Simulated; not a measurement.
# WN2 (P-6m2): G0W0 quasiparticle calculation

How far does GW move the levels of WN2 (P-6m2)? Wanted for WN2 (P-6m2): a G0W0 quasiparticle calculation.

Program: the Python package of the program. Level of theory: G0W0 on DFT PBEsol, plane waves, PAW. These are calculated values, not measurements.

### Step 1. The system

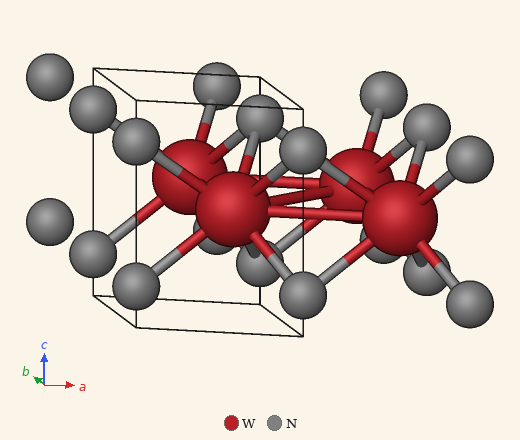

The starting structure, viewed slightly off an axis; tungsten red, nitrogen grey. 2×2×1 cells are drawn. Atoms on cell faces are repeated.

No structure file is read: the coordinates are typed or built in the script.

### Step 2. Script

File gw.py:

```python
"""One-shot GW for WN2."""

import logging
import sys

import dft as az

logging.basicConfig(stream=sys.stdout, format="%(name)s: %(message)s")
log = logging.getLogger("dft_job")
log.setLevel(logging.INFO)

config = {
    "kgrid": (6, 6, 4),
    "functional": "pbesol",
    "n_empty": 4,
    "filling": "fixed",
}

system = (
    az.Lattice.of((2.916412, 0.0, 0.0), (-1.458206, 2.525687, 0.0), (0.0, 0.0, 3.901109))
    .atom("W", (2 / 3, 1 / 3, 0.5))
    .atom("N", (0.0, 0.0, 0.818249))
    .atom("N", (0.0, 0.0, 0.181751))
)

base = (
    system.calculation()
    .kpoints(*config["kgrid"])
    .functional(config["functional"])
    .basis(14 * az.Ha, density_ratio=4)
    .mixing("broyden", preconditioner="local_kerker")
    .eigensolver("davidson", full_accuracy=True)
    .scf(extra_bands=config["n_empty"])
    .occupations(config["filling"])
    .gw(empty_bands=40, screening_cutoff=80, quasiparticle_bands=("v3", "c1"))
)
events = []
out = base.session().plan().execute(on_event=events.append, runs_dir="gw_run")
gw = next(e["data"] for e in events if e["event"] == "gw_qp")
top = gw["frontier_bands"]["highest_filled_band"]
log.info(" k band    E_KS   Sigma_x  Sigma_c     Vxc      Z    E_QP (eV)")
for qp in gw["qp"]:
    log.info(f"{qp['ik']:2d} {qp['band']:4d} {qp['eps_ks_ev']:7.3f} {qp['sigma_x_ev']:9.3f} {qp['sigma_c_at_ks_ev']:8.3f} {qp['vxc_ev']:8.3f} {qp['z']:6.3f} {qp['e_qp_ev']:8.3f}")
for key, label in (("eps_ks_ev", "Kohn-Sham"), ("e_qp_ev", "G0W0")):
    filled = max(qp[key] for qp in gw["qp"] if qp["band"] <= top)
    empty = min(qp[key] for qp in gw["qp"] if qp["band"] > top)
    log.info(f"{label} gap on the mesh: {empty - filled:.3f} eV")
print("static dielectric eigenvalues (RPA, this mesh):", [round(e, 3) for e in gw["screening"][0]["eps_tensor_eigenvalues"]])
```

### Step 3. The input behind the calls

The engine receives this input:

```yaml
crystal:
  lattice:
    - [2.916412, 0.0, 0.0]
    - [-1.458206, 2.525687, 0.0]
    - [0.0, 0.0, 3.901109]
  atoms:
    - { symbol: W, position: [0.6666666666666666, 0.3333333333333333, 0.5] }
    - { symbol: "N", position: [0.0, 0.0, 0.818249] }
    - { symbol: "N", position: [0.0, 0.0, 0.181751] }
basis:
  ecutwfc: 380.959407443832
  ecutrho_ratio: 4
kpoints:
  mp_grid:
    grid: [6, 6, 4]
hamiltonian:
  xc: pbesol
scf:
  n_extra_bands: 4
  mixing:
    algorithm: broyden
    preconditioner: local_kerker
  occupations:
    method: fixed
  eigensolver:
    kind: davidson
    full_accuracy: true
gw:
  n_empty_bands: 40
  ecut_chi: 80.0
  qp_bands: [v3, c1]
```

### Step 4. Running it

Started as:

```sh
$ python gw.py
```

The program printed:

```text
DeckWarning: basis.ecutwfc = 380.959407443832 eV is below the records' recommended 420 eV, and the density's cutoff is lower with it unless basis.ecutrho_ratio is high enough to keep the records' density cutoff: compare with a run at a higher cutoff
DeckWarning: basis.ecutrho_ratio = 4 (ecutrho = 1523.837629775328 eV) is below the records' recommended 1680 eV
dft_job:  k band    E_KS   Sigma_x  Sigma_c     Vxc      Z    E_QP (eV)
dft_job:  0   10  15.440   -22.223    2.692  -20.020  0.807   15.836
dft_job:  0   11  15.440   -22.223    2.692  -20.020  0.807   15.836
dft_job:  0   12  16.365   -20.515    1.674  -19.282  0.817   16.725
dft_job:  0   13  18.887   -15.772   -3.505  -20.475  0.815   19.860
dft_job:  1   10  14.375   -22.146    3.086  -19.430  0.805   14.672
dft_job:  1   11  14.375   -22.146    3.086  -19.430  0.805   14.672
dft_job:  1   12  15.801   -21.232    2.215  -19.417  0.813   16.127
dft_job:  1   13  19.731   -15.938   -4.064  -21.266  0.816   20.759
dft_job:  2   10  13.161   -22.313    3.464  -19.064  0.801   13.332
dft_job:  2   11  13.161   -22.313    3.464  -19.064  0.801   13.332
dft_job:  2   12  14.265   -21.464    2.837  -18.795  0.805   14.401
dft_job:  2   13  20.023   -15.467   -4.462  -21.156  0.821   21.026
dft_job:  3   10  14.862   -22.290    2.957  -19.738  0.806   15.189
dft_job:  3   11  15.269   -22.117    2.975  -19.545  0.806   15.594
dft_job:  3   12  15.645   -20.313    1.832  -18.811  0.815   15.915
dft_job:  3   13  19.082   -15.869   -3.704  -20.745  0.817   20.037
dft_job:  4   10  13.893   -21.711    3.304  -18.660  0.804   14.096
dft_job:  4   11  14.316   -22.207    3.095  -19.445  0.805   14.584
dft_job:  4   12  15.750   -21.133    2.130  -19.362  0.813   16.042
dft_job:  4   13  19.931   -16.061   -4.052  -21.396  0.815   20.972
dft_job:  5   10  12.383   -21.748    3.680  -18.164  0.799   12.460
dft_job:  5   11  13.860   -22.319    3.301  -19.284  0.804   14.073
dft_job:  5   12  14.894   -21.247    2.472  -19.006  0.809   15.081
dft_job:  5   13  20.348   -14.951   -4.528  -20.660  0.822   21.315
dft_job:  6   10  13.982   -22.525    3.435  -19.379  0.802   14.215
dft_job:  6   11  14.725   -21.852    3.403  -18.677  0.806   14.909
dft_job:  6   12  15.050   -19.886    2.005  -18.071  0.816   15.205
dft_job:  6   13  20.021   -16.589   -4.246  -22.029  0.818   20.995
dft_job:  7   10  13.448   -21.397    3.557  -17.959  0.804   13.543
dft_job:  7   11  14.858   -22.406    3.269  -19.502  0.804   15.151
dft_job:  7   12  15.699   -20.759    2.113  -18.926  0.813   15.927
dft_job:  7   13  20.133   -16.116   -3.790  -21.156  0.813   21.146
dft_job:  8   10  11.774   -21.362    3.971  -17.352  0.799   11.744
dft_job:  8   11  15.486   -22.318    3.076  -19.654  0.806   15.819
dft_job:  8   12  15.930   -21.151    2.103  -19.364  0.813   16.187
dft_job:  8   13  19.756   -15.743   -3.694  -20.639  0.813   20.730
dft_job:  9   10  13.621   -22.654    3.654  -19.248  0.800   13.819
dft_job:  9   11  14.409   -21.773    3.581  -18.340  0.803   14.528
dft_job:  9   12  15.266   -19.803    1.978  -18.012  0.818   15.418
dft_job:  9   13  20.702   -16.808   -4.130  -22.184  0.812   21.712
dft_job: 10   10  13.676   -21.571    3.750  -17.916  0.805   13.752
dft_job: 10   11  15.252   -22.355    3.353  -19.409  0.803   15.579
dft_job: 10   12  15.351   -20.459    2.074  -18.632  0.814   15.552
dft_job: 10   13  21.019   -17.292   -4.283  -22.878  0.814   22.071
dft_job: 11   10  11.988   -21.331    4.000  -17.240  0.799   11.916
dft_job: 11   11  15.564   -21.184    2.245  -19.257  0.810   15.821
dft_job: 11   12  16.477   -22.251    3.112  -19.662  0.805   16.899
dft_job: 11   13  21.357   -17.541   -4.401  -23.284  0.809   22.439
dft_job: 12   10  13.532   -22.163    3.494  -18.876  0.802   13.699
dft_job: 12   11  15.082   -20.071    1.953  -18.349  0.815   15.272
dft_job: 12   12  15.655   -22.240    3.179  -19.467  0.805   15.982
dft_job: 12   13  19.529   -15.726   -3.642  -20.523  0.818   20.470
dft_job: 13   10  13.281   -21.365    3.529  -17.945  0.803   13.369
dft_job: 13   11  14.783   -22.208    3.146  -19.424  0.805   15.075
dft_job: 13   12  15.939   -21.123    2.150  -19.306  0.813   16.210
dft_job: 13   13  19.638   -15.874   -3.517  -20.603  0.813   20.621
dft_job: 14   10  12.104   -22.833    4.616  -18.394  0.792   12.245
dft_job: 14   11  14.857   -22.119    3.022  -19.442  0.807   15.136
dft_job: 14   12  15.865   -21.148    2.156  -19.293  0.813   16.109
dft_job: 14   13  19.564   -15.981   -3.368  -20.563  0.810   20.544
dft_job: 15   10  12.376   -22.189    3.975  -18.279  0.797   12.428
dft_job: 15   11  15.410   -20.016    1.757  -18.526  0.817   15.628
dft_job: 15   12  15.957   -22.151    3.328  -19.219  0.804   16.276
dft_job: 15   13  19.757   -16.715   -3.533  -21.394  0.816   20.690
dft_job: 16   10  13.344   -21.230    3.590  -17.690  0.805   13.384
dft_job: 16   11  15.216   -22.095    3.394  -19.071  0.803   15.513
dft_job: 16   12  16.033   -20.802    1.911  -19.255  0.813   16.330
dft_job: 16   13  19.621   -16.546   -3.525  -21.220  0.816   20.556
dft_job: 17   10  12.251   -21.181    3.905  -17.238  0.799   12.220
dft_job: 17   11  15.399   -21.464    3.057  -18.688  0.807   15.626
dft_job: 17   12  16.614   -21.395    1.911  -19.986  0.811   17.023
dft_job: 17   13  19.170   -16.379   -3.353  -20.836  0.816   20.068
dft_job: 18   10  11.551   -22.105    4.237  -17.854  0.794   11.539
dft_job: 18   11  16.128   -20.018    1.237  -19.168  0.818   16.445
dft_job: 18   12  16.770   -22.082    3.373  -19.201  0.803   17.166
dft_job: 18   13  18.797   -16.771   -2.988  -20.743  0.820   19.602
dft_job: 19   10  13.056   -21.043    3.551  -17.468  0.805   13.036
dft_job: 19   11  15.467   -21.953    3.671  -18.632  0.802   15.748
dft_job: 19   12  16.605   -20.500    1.245  -19.758  0.815   17.016
dft_job: 19   13  19.062   -17.100   -3.016  -21.115  0.820   19.879
dft_job: 20   10  13.753   -21.867    4.136  -17.918  0.797   13.903
dft_job: 20   11  13.864   -20.308    2.990  -17.288  0.810   13.840
dft_job: 20   12  17.557   -21.298    1.398  -20.574  0.811   18.104
dft_job: 20   13  19.124   -15.890   -4.092  -21.104  0.817   20.038
dft_job: Kohn-Sham gap on the mesh: 1.240 eV
dft_job: G0W0 gap on the mesh: 1.499 eV
static dielectric eigenvalues (RPA, this mesh): [11.0, 15.031, 15.031]
```

(Warnings from the package without file and line.)

Wall time 23 s (1 thread of Arm Neoverse V2, shared host); peak memory 0.37 GiB.

Lines on the test bed's own set-up are left out of the output.

### Step 5. The run's own record

From the engine's report, whether the script printed it or not:

| item | value |
| --- | --- |
| SCF cycles in all | 6 |
| k-points solved | 21 |
| plane waves | 493 |
| bands | 16 |
| valence electrons | 24 |
| free energy (eV) | -11014.89720 |
| Fermi level (eV) | 17.557 |
| lowest empty less highest filled level on the mesh, by band count (eV) | 1.240 |

### Step 6. What came out

```
                    quantity                                value
free energy of the DFT start  -11014.8972 eV (-3671.6324 eV/atom)
       gap on the mesh (DFT)                              1.24 eV
           quasiparticle gap                             1.499 eV
```

On the mesh the gap is 1.24 eV; the true edges may lie between its points. No spin-orbit coupling was included, so the levels of the heavy atoms aren't split. Notes:
- The cutoff lies under the one recommended for these potentials.
- Spin is left out of this run.
- This cell is a computed structure, which may not be the phase found in nature.
- Mesh, empty bands and screening cutoff are small, so the quasiparticle gap isn't converged, and it is read on the mesh points alone. Spin-orbit coupling is left out, which matters for heavy elements.
